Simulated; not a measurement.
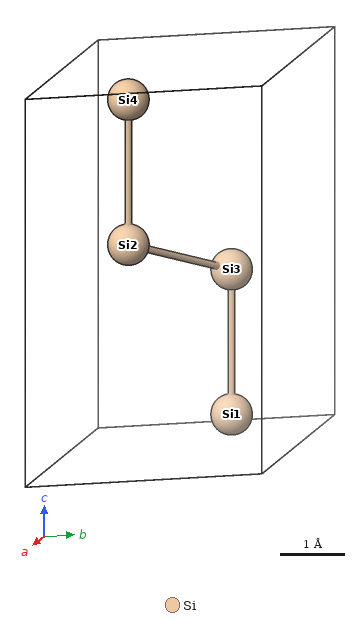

The input geometry (ball-and-stick view of the cell of the calculation, seen slightly off an axis; atoms are numbered from 1 in the order of the input). An atom can appear more than once, as a periodic image.

# Run report: Si, geometry relaxation

The run: geometry relaxation of Si (P6₃/mmc, 4 atoms in the cell). Method and program: DFT r2SCAN, scalar-relativistic, plane waves, PAW, no spin polarisation.

The structure derives from a Materials Project entry. It belongs to a series of runs on one base structure; here: relaxed at 1 GPa. Figures and captions count atoms from 1; the log counts them from 0 in places.

## Log
```
Engine: dft, aarch64-unknown-linux-gnu
Pseudopotentials: kind: paw
Pseudopotential: Si, paw, valence charge 4, recommended cutoff 500 eV (meta_gga), Si.paw
Functional definition: r2SCAN
  parameter k0 = 0.174
  parameter k1 = 0.065
  parameter a1 = 4.9479
  exchange = r2scan_x(k0 = k0, k1 = k1, a1 = a1)
  correlation = r2scan_c
Crystal: 4 atoms, lattice volume = 79.864 Å³
Basis set: ecut = 500 eV, 1997 PW (Γ), exchange–correlation on 120×120×192 points (64 copies of the dense FFT grid, shifted against one another)
Bands: 12, of which v1, the nominal top of the filled ones, is band 8 counted from 1 (7 counted from 0)
Symmetry: 24 space group operations
Space group: P63/mmc (ITA 194), of the structure as read, at distance tolerance 4.3e-5 Å
k-points: 76 of 864
Non-local potential: Si, projectors of the file, l = 0: 2, l = 1: 2, l = 2: 2
PAW form: soft (Blöchl's): semilocal exchange-correlation on the pseudo side does not see the compensation charge
PAW frozen core: Si, regenerated for the run's functional (the file was generated under x = pbe(κ = 0.804, μ = 0.2195149727645171), c = pbe(β = 0.06672455060314922))
PAW one-centre angular grid: Si, 302 points (default); XC on 160 Gauss nodes
Initial density: superposition of atomic densities (neutral atoms: chi_scale 0, normalization atom), corrected by the library's trained network
Initial wavefunctions: pseudopotential atomic-orbital guess
Functional: x = r2scan, c = r2scan; τ floored in thin density (d = 2e-4 eV/Å³)
SCF iter   1: F=—  HF=-2556.179854 eV  |F-HF|=—  |Δ(HF+E_count)|=         —  Δρ=3.60e-3  dr2=7.67e-3  dr2_τ=2.52e-2  ethr=1.77e-3  ⟨swp⟩=6.7  Hψ=6936  notcnv=0
preconditioner: auto → none  [insulator: Δε(μ)=0.553 eV  Ē_g=8.403 eV  σ=0.020 eV  W_gap=1.00  n_scr=10 (ndim 8)  ℏωp=16.6 eV  f_vac=0.000  D(μ)=0.00/eV (n_scr^D=0)  ε∞_Penn≈4.9]
SCF iter   2: F=—  HF=-2556.212482 eV  |F-HF|=—  |Δ(HF+E_count)|=   3.26e-2  Δρ=2.06e-3  dr2=2.29e-3  dr2_τ=1.12e-5  ethr=4.79e-5  ⟨swp⟩=2.1  Hψ=2442  notcnv=0
SCF iter   3: F=—  HF=-2556.212396 eV  |F-HF|=—  |Δ(HF+E_count)|=   8.60e-5  Δρ=2.31e-4  dr2=3.19e-5  dr2_τ=1.24e-6  ethr=1.43e-5  ⟨swp⟩=3.0  Hψ=1551  notcnv=0
SCF iter   4: F=—  HF=-2556.212409 eV  |F-HF|=—  |Δ(HF+E_count)|=   1.29e-5  Δρ=4.26e-5  dr2=5.64e-7  dr2_τ=1.33e-8  ethr=2.00e-7  ⟨swp⟩=2.5  Hψ=1539  notcnv=0
iter 5 did not close the SCF: its close was put off for the readings that it lacked (scf_convergence_deferred on its scf_iter line)
SCF iter   5: F=-2556.212410 eV  HF=-2556.212410 eV  |F-HF|=9.33e-8  |Δ(HF+E_count)|=   1.09e-6  Δρ=1.20e-5  dr2=4.34e-8  dr2_τ=1.06e-9  ethr=3.53e-9  ⟨swp⟩=2.3  Hψ=1522  notcnv=0
SCF iter   6: F=-2556.212410 eV  HF=-2556.212410 eV  |F-HF|=1.28e-9  |Δ(HF+E_count)|=   1.02e-7  Δρ=1.76e-6  dr2=1.34e-9  dr2_τ=2.11e-11  ethr=2.71e-10  ⟨swp⟩=6.0  Hψ=5417  notcnv=0
SCF 1 converged in 6 iterations: F = -2556.212410 eV  dr2 = 1.34e-9
  greatest PAW one-centre occupation: 0.644 electrons in one spin orbital (limit 2), on the Si atom at site 3 (counted from 0), in its partial waves of l = 0
relax step   1: F+E_penalty+E_count = -2556.21241017 eV  Δ(F+E_penalty+E_count) = +0.000e0 eV  max|allowed force component| = 1.738e-3 eV/Å  Δτ_max = 0.0000 Å  P = +0.970 GPa  Ω = 79.864 Å³  (6 SCF iters, dr2 threshold 1.00e-7 eV, accepted)
Initial density: handed on by an earlier stage of this run
Initial wavefunctions: pseudopotential atomic-orbital guess (no wavefunctions were taken with the density)
iter 1 solved again at ethr=4.40e-8 eV; its pass at ethr=3.10e-3 eV (dr2=7.04e-6 eV) is discarded
SCF iter   1: F=—  HF=-2556.212412 eV  |F-HF|=—  |Δ(HF+E_count)|=         —  Δρ=1.88e-6  dr2=1.55e-9  dr2_τ=2.15e-11  ethr=4.40e-8  ⟨swp⟩=3.1  Hψ=9669  notcnv=0
preconditioner: auto → none  [insulator: Δε(μ)=0.587 eV  Ē_g=8.393 eV  σ=0.020 eV  W_gap=1.00  n_scr=10 (ndim 8)  ℏωp=16.6 eV  f_vac=0.000  D(μ)=0.00/eV (n_scr^D=0)  ε∞_Penn≈4.9]
SCF iter   2: F=—  HF=-2556.212410 eV  |F-HF|=—  |Δ(HF+E_count)|=   1.91e-6  Δρ=8.86e-7  dr2=3.21e-10  dr2_τ=2.76e-12  ethr=9.70e-12  ⟨swp⟩=3.0  Hψ=1750  notcnv=0
SCF iter   3: F=-2556.212410 eV  HF=-2556.212410 eV  |F-HF|=2.73e-12  |Δ(HF+E_count)|=  3.43e-10  Δρ=1.46e-7  dr2=1.33e-11  dr2_τ=2.05e-13  ethr=1.00e-12  ⟨swp⟩=6.3  Hψ=4400  notcnv=0
SCF 2 converged in 3 iterations: F = -2556.212410 eV  dr2 = 1.33e-11
relax step   2: F+E_penalty+E_count = -2556.21241017 eV  Δ(F+E_penalty+E_count) = -1.755e-10 eV  max|allowed force component| = 1.738e-3 eV/Å  Δτ_max = 0.0000 Å  P = +0.970 GPa  Ω = 79.864 Å³  stress off target by 3.81e-2 GPa  SCF on the basis re-selected at this cell (its energy is not comparable with the rows above)  (3 SCF iters)
```

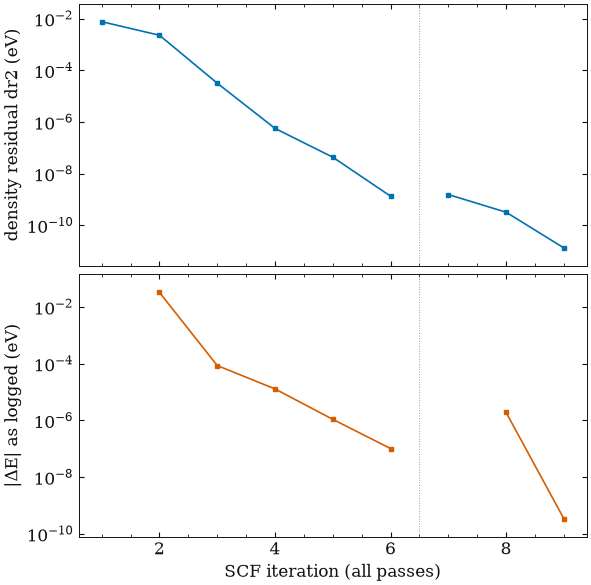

Convergence of the self-consistent field: density residual dr2 and size of the energy change against the SCF iteration. The dotted lines part the SCF passes of the relaxation: geometry steps, rejected trials and re-solves on a re-selected basis. The passes take 6 and 3 iterations.

```
basis re-selected at this cell: Δ(F+E_penalty+E_count) = -1.755e-10 eV, ΔP = +0.000 GPa vs the last step (what re-selecting the basis moved, of the pressure what is left beyond the Pulay correction that the steps carried, after the strain that the cell walked since its last selection, with what the two solves' SCF thresholds leave and, on support functions, any second-order correction that the steps lacked; it is no measure of the basis error at this ecutwfc). This SCF's stress stands 3.81e-2 GPa from its target on what of the cell is left free (relax.cell.stress_tol is 8.00e-2 GPa) and its largest allowed force component is 1.74e-3 eV/Å (relax.f_tol is 8.00e-3 eV/Å): within both
SCF converged after 3 iterations
Free energy (F): -2556.212410 eV
Harris-Foulkes:  -2556.212410 eV  (|F-HF|=2.73e-12)
Internal energy: -2556.212410 eV  (E = F + TS)
E sigma→0 (E₀):  -2556.212410 eV
Fermi energy:    6.753736 eV
--- Per-component energies (eV) ---
  E_band       = 14.086504
  E_kinetic    = 162.318031
  E_local      = -107.478497  (includes V_loc(G=0)·N_el)
  E_nonlocal   = 100.231967
  E_hartree    = 30.321059
  E_xc         = -206.323124
  E_vxc        = -199.387868  (∫ρ·V_xc dr)
  E_paw        = -2078.101889  (= ΣΔE_a)
  E_vpaw       = -10.038989  (= ΣTr[D̂ρ^β])
  E_aug_tail   = 0.000018  (compensation charges beyond the density's cutoff)
  E_vtau       = 7.799702  (kinetic-family band-sum trace: ∫τ·v_τ [+ j·A + Jᵃ·Aᵃ] dr)
  E_ewald      = -456.874242
  E_core_change = -0.305732  (= ΣΔE_core)
  E_smearing   = -0.000000  (= −TS)
  E_closure    = -0.000000  (closes the sum)
  Σ components = -2556.212410   (vs F -2556.212410, Δ=0.00e0)
--- Forces (eV/Å), atoms counted from 1 ---
  atom   1  Si    -0.00000000    -0.00000000     0.00173842
  atom   2  Si     0.00000000     0.00000000     0.00173842
  atom   3  Si    -0.00000000    -0.00000000    -0.00173842
  atom   4  Si     0.00000000     0.00000000    -0.00173842
  max |Σ_I F_I| component: 9.25e-18 eV/Å
--- Stress (GPa, compression-positive) ---
        0.961908       0.000000       0.000000
        0.000000       0.961908       0.000000
        0.000000       0.000000       0.986797
  P = ⅓ Tr σ = 0.9702 GPa (9.702 kbar)
--- Band table (eV; the first three rows and the last of 76) ---
  k-point 0: bands = ["-6.3858", "-3.9699", "-1.1236", "4.8392", "4.8392", "6.0735", "6.4604", "6.4604", "7.8516", "8.6117", "8.6117", "9.0017"]
  k-point 1: bands = ["-6.2909", "-4.3117", "-0.6034", "4.9135", "4.9135", "5.2017", "6.2817", "6.2817", "7.9432", "8.7719", "8.7719", "9.3214"]
  k-point 2: bands = ["-6.0091", "-4.9528", "0.5673", "3.6324", "5.1306", "5.1306", "5.8878", "5.8878", "8.2107", "9.1027", "9.1537", "9.1537"]
  k-point 75: bands = ["-2.7300", "-2.7300", "-1.3156", "-1.3156", "1.7272", "1.7272", "4.3166", "4.3166", "8.2809", "8.2809", "10.3241", "10.3241"]
--- Relaxed structure (1 steps of the walk, 1 accepted, 1 SCFs on fresh bases) ---
  F+E_penalty+E_count = -2556.21241017 eV   max|allowed force component| = 1.738e-3 eV/Å   (the final SCF, on the basis selected at the relaxed cell)
  cell:  # Å, volume = 79.8644 Å³
    - [3.8195122906924404, 2.886759043961021e-11, 0.0]
    - [-1.9097561453712202, 3.307794673792113, 0.0]
    - [0.0, 0.0, 6.3213044081]
  atoms:
    - { symbol: Si, position: [0.3333333333333333, 0.6666666666666666, 0.0630908785] }
    - { symbol: Si, position: [0.6666666666666667, 0.3333333333333333, 0.5630908785] }
    - { symbol: Si, position: [0.3333333333333333, 0.6666666666666666, 0.43690912150000005] }
    - { symbol: Si, position: [0.6666666666666667, 0.3333333333333333, 0.9369091215000002] }
```

## Trajectory as extended XYZ (Å, eV, eV/Å), 2 frames, from step=1 to step=2
```
4
Lattice="3.8195 0.0000 0.0000 -1.9098 3.3078 0.0000 0.0000 0.0000 6.3213" Properties=species:S:1:pos:R:3:forces:R:3 step=1 energy=-2556.21241 pressure_GPa=0.97
Si    0.0000    2.2052    0.3988    0.0000   0.0000   0.0017
Si    1.9098    1.1026    3.5595    0.0000   0.0000   0.0017
Si    0.0000    2.2052    2.7618    0.0000   0.0000  -0.0017
Si    1.9098    1.1026    5.9225    0.0000   0.0000  -0.0017
4
Lattice="3.8195 0.0000 0.0000 -1.9098 3.3078 0.0000 0.0000 0.0000 6.3213" Properties=species:S:1:pos:R:3:forces:R:3 step=2 energy=-2556.21241 pressure_GPa=0.97
Si    0.0000    2.2052    0.3988    0.0000   0.0000   0.0017
Si    1.9098    1.1026    3.5595    0.0000   0.0000   0.0017
Si    0.0000    2.2052    2.7618    0.0000   0.0000  -0.0017
Si    1.9098    1.1026    5.9225    0.0000   0.0000  -0.0017
```

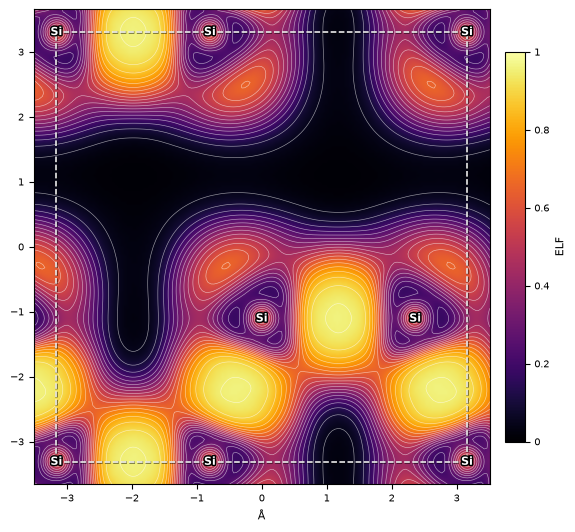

ELF on the (110) plane of the conventional cell. The section cuts through Si sites. The plotted fields are those of the smooth pseudo-waves, so they aren't physical inside the PAW spheres.

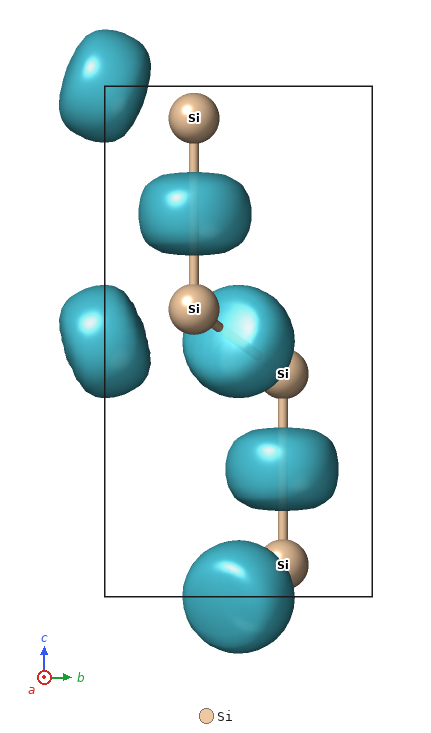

Isosurface of the electron localisation function at 0.8 (cyan), seen along the a axis. Core shells and regions of very low density are left out. Sticks mark near contacts. The outline is the cell set on symmetry axes. Values along some short contacts: Si–Si (2.34 Å): the ELF peaks at about 0.95 between the atoms, which marks a shared electron pair.

This output came from the following input.

## Input file
```yaml
crystal:
  lattice:
    - [3.8195122907, 0.0, 0.0]
    - [-1.9097561454, 3.3077946738, 0.0]
    - [0.0, 0.0, 6.3213044081]
  atoms:
    - { symbol: Si, position: [0.3333333333, 0.6666666667, 0.0630908785] }
    - { symbol: Si, position: [0.6666666667, 0.3333333333, 0.5630908785] }
    - { symbol: Si, position: [0.3333333333, 0.6666666667, 0.4369091215] }
    - { symbol: Si, position: [0.6666666667, 0.3333333333, 0.9369091215] }
basis:
  ecutwfc: 500
kpoints:
  mp_grid: { grid: [12, 12, 6] }
hamiltonian:
  xc: r2scan
scf:
  occupations: { method: gaussian, width: 0.02 }
output:
  forces: true
  stress: true
  eigenvalues: true
  write_density: true
  write_potential: true
  elf: true
  volumetric_format: npy
relax:
  adjacent_minimum: "off"
  f_tol: 0.008
  max_steps: 50
  cell: { stress_tol: 0.08, p_target: 1.0 }
```

Run as:
```bash
dft run input.yaml --threads 1 --pin off --max-ram 2560MiB --backend cpu --events-out ev --progress --plain --runs-dir out
```

## Summary

| quantity | value |
| --- | --- |
| outcome | converged |
| space group (tolerance 0.01 Å) | P6₃/mmc (194) |
| electrons treated | 16 |
| free energy | −2556.2124 eV |
| Fermi energy | 6.754 eV |
| gap on the k-point mesh | 0.59 eV |
| pressure | 0.97 GPa |
| final volume | 79.86 Å³ |
| largest force (length of the vector) at the end | 0.002 eV/Å |
| final cell | a = 3.820 Å, b = 3.820 Å, c = 6.321 Å, α = 90.00°, β = 90.00°, γ = 120.00° |
| hardware | 1 thread of Arm Neoverse V2, 24 GiB of memory available, shared host |
| wall time | 23 s |
| peak memory | 0.57 GiB |
